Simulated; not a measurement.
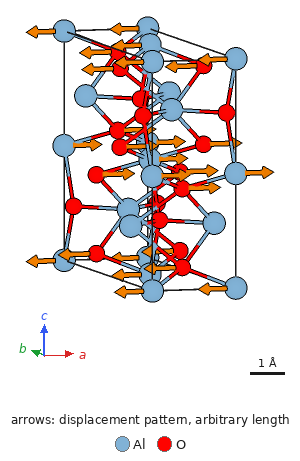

The lowest optical mode of crystalline Al$_{2}$O$_{3}$, space group Cmcm (No. 63), at the zone centre. Displacements are drawn as orange arrows; their common scale and sign are arbitrary. The picture is a ball-and-stick view of the conventional cell (2 times the calculation's cell), seen slightly off an axis. Lengths and directions refer to the drawn axes.

Theory: DFT r2SCAN, scalar-relativistic, plane waves, PAW. (plane-wave cutoff 500 eV; k-point mesh 10 × 10 × 4; occupations gaussian; smearing width 0.05 eV; no spin polarisation)

Frequencies are those without the non-analytic (LO–TO) term.

Is the structure stable against all modes at this point?

Yes: this softest mode has a real frequency, and so have all others here. That speaks for this wave vector alone: the rest of the zone isn't judged here. This is the A_u mode at 86 cm⁻¹, the lowest optical level, silent by symmetry (neither infrared- nor Raman-active). The Al (4c) and O (4c) atoms stay at rest; all motion is along a; atoms of one kind move against one another, with no net shift of any sublattice; the kinetic energy is shared as O 58 %, Al 42 %.

Timing: the r2SCAN phonon run behind this needed 2.3 min of wall time on 2 threads of AMD EPYC 9R45 (Zen 5), with a peak memory of 1.7 GiB. Launch command: `dft run input.yaml --threads 2 --pin off --max-ram 5120MiB --backend cpu --events-out ev --progress --plain --runs-dir out`. The host was shared, so the time is rough. The program was a development build.
